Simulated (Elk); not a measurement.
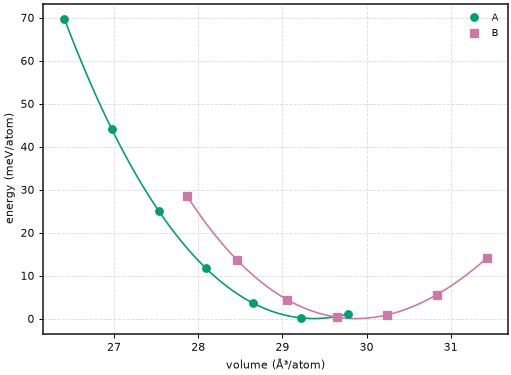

The figure compares two calculations of the energy against volume, each curve from its own zero. The first is for YTe, space group Fm-3m (No. 225).

The cell holds 2 atoms.

Computed with Elk 11.2.3 (patched build): all-electron LAPW DFT, no spin polarisation; energies at scaled volumes of the given cell, shape and fractions fixed, counted from the fit's minimum, third-order Birch-Murnaghan fit. Level: PBE.

k mesh 8×8×8; occupations Fermi–Dirac; smearing width 0.05 eV; potentials APW+lo converged; program settings rgkmax 10.

In the second, Te is replaced by Sb on all its sites, which gives YSb in the same structure.

Q: Which of A and B is the second calculation, and what did the change do?

A: B. The equilibrium volume rises from 29.38 to 29.87 Å³/atom (+1.7 %) and the bulk modulus falls from 61.7 to 60.4 GPa (−2.1 %).

V0 and the bulk modulus come from third-order Birch–Murnaghan fits.

Cost: of two timed runs behind this (PBE single point; inputs of 2 atoms), the shorter took 2.6 min of wall time and the longer 3.2 min, on 4 threads of Arm Neoverse V1 or Arm Neoverse V2. Launch command: `OMP_NUM_THREADS=4 elk`. The hosts were shared with other jobs.
